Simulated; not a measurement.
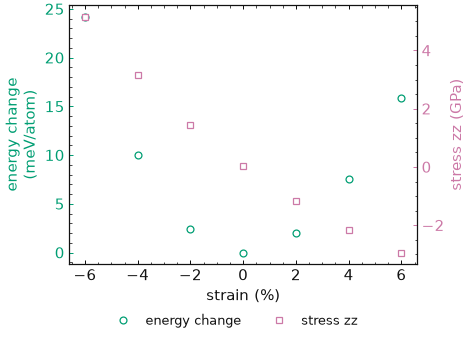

Method: energy, stress and cell of a relaxed crystal along a series of strains, atoms and what the cell freedom names relaxed within the symmetry; stress is positive in compression; plane waves with PAW datasets, Γ-centred k mesh; energies extrapolated to zero smearing. Level: LDA, no spin polarisation.

wave cutoff 420 eV; k mesh 6×6×6; occupations Gaussian; smearing width 0.02 eV; strain kind uniaxial along c; cell freedom lengths a and b free, angles held.

Cell as given: a = 5.112 Å, b = 5.112 Å, c = 5.112 Å, α = 90.00°, β = 90.00°, γ = 90.00°; 5 atoms.

Figure. Energy change and stress zz against strain for CsCdCl₃, space group Pm-3m (No. 221).

The energy rises on both sides of the starting structure, which is therefore the lowest of these points. The energy change is 24.21 meV/atom at strain −6 % and 15.87 meV/atom at 6 %; the lowest computed point is at strain 0 % (0.00 meV/atom). The stress zz falls from 5.16 GPa at strain −6 % to −2.94 GPa at 6 %, and changes sign near 0 %.

Wall time of the runs with 5 atoms in the input: LDA single point, 4.8 s on one thread of Arm Neoverse V1; LDA cell relaxation (6 runs), 23 to 32 s each on one thread of Arm Neoverse V2. Each time covers all that its run computed. The hosts were shared with other jobs. The program was a development build.
